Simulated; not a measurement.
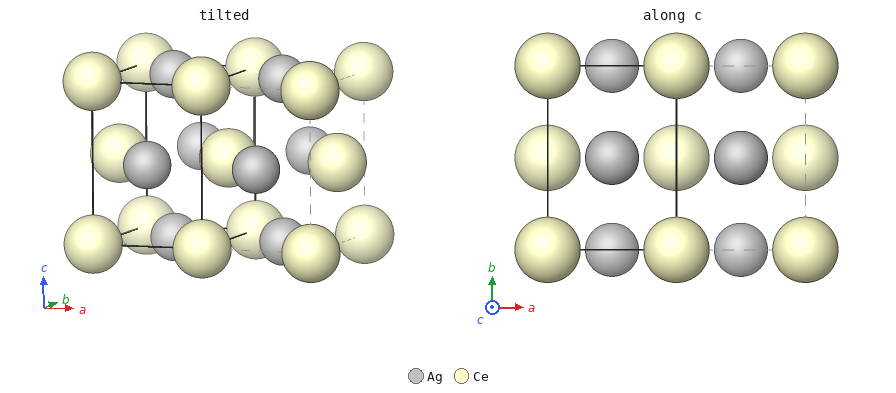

Structure drawing (spheres-only), viewed slightly off an axis and along the c axis. One unit cell is drawn solid; the view covers 2×1×1 cells.

Composition: CeAg. Strictly the space group is P4/mmm (No. 123, within 0.01 Å). It is a distorted form of a primitive cubic structure, space group Pm-3m (No. 221) within 0.25 Å: caesium chloride (CsCl, B2) type. Cell content 2 Ce, 2 Ag; Z = 2. Ag bonds to eight Ce in a cubic arrangement. The coordination shell of Ce holds eight Ag in a cubic arrangement.

The model was built from a structure as deposited in the Crystallography Open Database. Earlier steps of the study may have refined or changed the cell and positions. It went into a calculation with the program.

Cost: the run behind this (4 atoms in its input) took 23 s of wall time on 2 threads (processor not recorded). The program was a development build.
